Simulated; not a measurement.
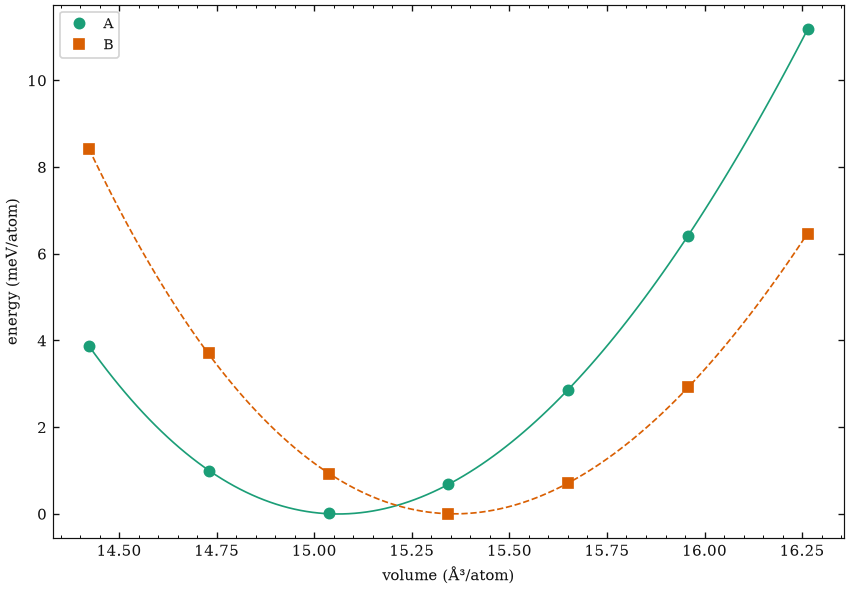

The figure compares two calculations of the energy against volume, each curve from its own zero. The first is for Li₂S, space group Fm-3m (No. 225).

The cell holds 3 atoms.

Method: all-electron LAPW DFT, no spin polarisation; energies at scaled volumes of the given cell, shape and fractions fixed, counted from the fit's minimum, third-order Birch-Murnaghan fit. Level: PBEsol.

- k mesh: 8×8×8
- occupations: Fermi–Dirac
- smearing width: 0.05 eV
- potentials: all electron LAPW, scalar relativistic
- program settings: basis error eV/atom 0.002

In the second, the level changes from PBEsol to r2SCAN.

Which of A and B is the second calculation, and what did the change do?

B. The equilibrium volume rises from 15.06 to 15.36 Å³/atom (+2.0 %) and the bulk modulus hardly changes (42.6 and 42.7 GPa).

V0 and the bulk modulus come from third-order Birch–Murnaghan fits.

Wall-clock times with 3 atoms in the input: r2SCAN equation of state, 11 s; PBEsol equation of state, 11 s. They ran on 2 threads of AMD EPYC 7R13 (Zen 3). The times give a sense of scale, and aren't a controlled comparison. The hosts were shared, so the times are rough. The program was a development build.
